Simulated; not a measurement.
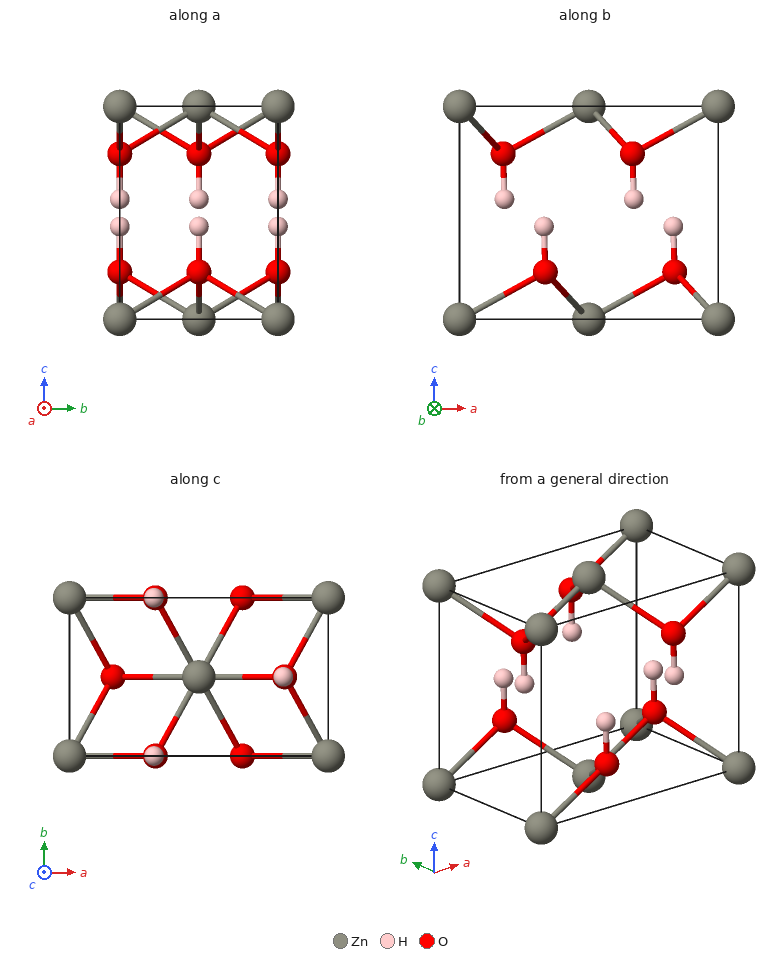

Drawn in the ball-and-stick manner and seen along the a axis, along the b axis, along the c axis and from a general direction. Atoms at the boundary of the conventional unit cell (the box) are drawn once for each face, edge or corner they touch.

The box has a = 5.498 Å, b = 3.363 Å, c = 4.524 Å, α = 90.00°, β = 90.00°, γ = 90.00°.

Connected in the drawing: H–O up to 1.27 Å, O–Zn up to 2.44 Å (cut-off distances).

### Read off the composition.

ZnH2O2. The cell holds 2 Zn, 4 H, 4 O, counting shared atoms by their share.

### Identify the Bravais lattice.

Base-centred monoclinic.

### Determine the space group.

C2/m (No. 12), with Zn on 2a, H on 4i and O on 4i.

### Which atoms are bonded to O?

Each O has three Zn and one H in a distorted tetrahedral arrangement (about 2.1 to 2.2 Å to Zn, 1.0 Å to H).

Source of the structure: a structure listed in the Materials Project. The cell was then strained or its atoms displaced on purpose. It went into a calculation with the program.

A run of the HSE06 single point behind this (5 atoms in its input) took 65 s on 4 threads of Arm Neoverse N1, with a peak memory of 1.4 GiB. The host was shared, so the time is rough. The program was a development build.
